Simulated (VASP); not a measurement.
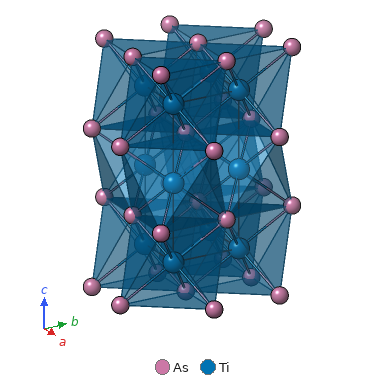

System: TiAs, space group P6_3/mmc (No. 194). The picture shows the cell.

Structure:
```xyz
4
Lattice="3.5827 0.0000 0.0000 -1.7913 3.1027 0.0000 0.0000 0.0000 6.0133" Properties=species:S:1:pos:R:3 pbc="T T T"
As    0.0000    2.0684    1.5033
As    1.7913    1.0342    4.5100
Ti    0.0000    0.0000    0.0000
Ti    0.0000    0.0000    3.0067
```

Method: plane-wave DFT, no spin polarisation; elastic constants in Voigt order on the axes of the given cell (VASP 6.6.1). Level: LDA.

| setting | value |
| --- | --- |
| k mesh | 6×6×4 |
| occupations | Fermi–Dirac |
| smearing width | 0.05 eV |
| potentials | VASP PAW LDA potentials, recommended |
| wave cutoff | 600 eV |
| read at | relaxed cell |

The cell shown is the relaxed one, at which the result was read.

Describe the result: the Young's modulus as a function of direction in the xy, xz and yz planes.

Over all directions E runs from 136 to 248 GPa, a ratio of 1.82. E is 136 GPa along x, 136 GPa along y and 141 GPa along z, and 226 GPa along the body diagonal x + y + z. The Hill averages are K = 136 GPa and G = 78 GPa; K/G = 1.74.

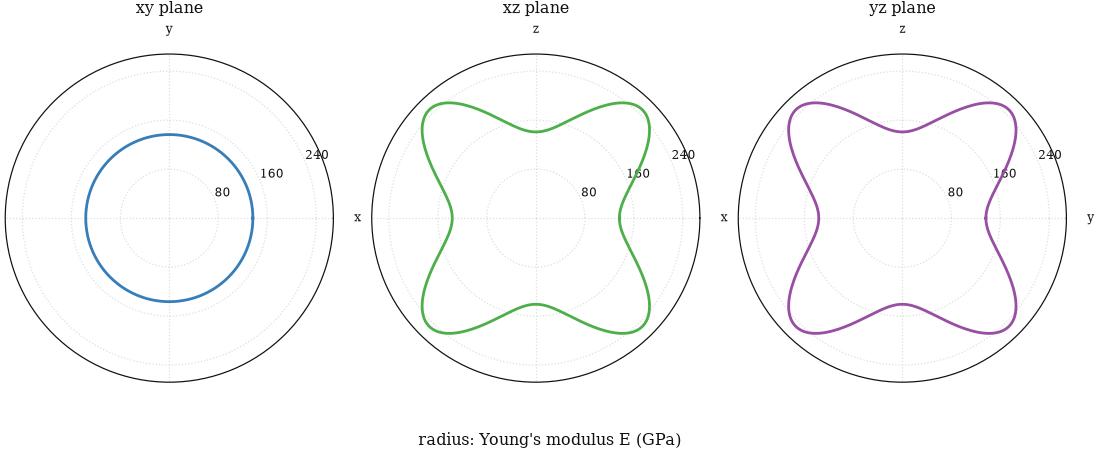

Cost: the LDA elastic-constant run behind this (4 atoms in its input) needed 9.7 min of wall time on one MPI rank of Intel Xeon 6975P-C (Granite Rapids). Launch command: `mpirun -np 1 vasp_std > vasp.out`. The host was shared with other jobs, which can slow a run.
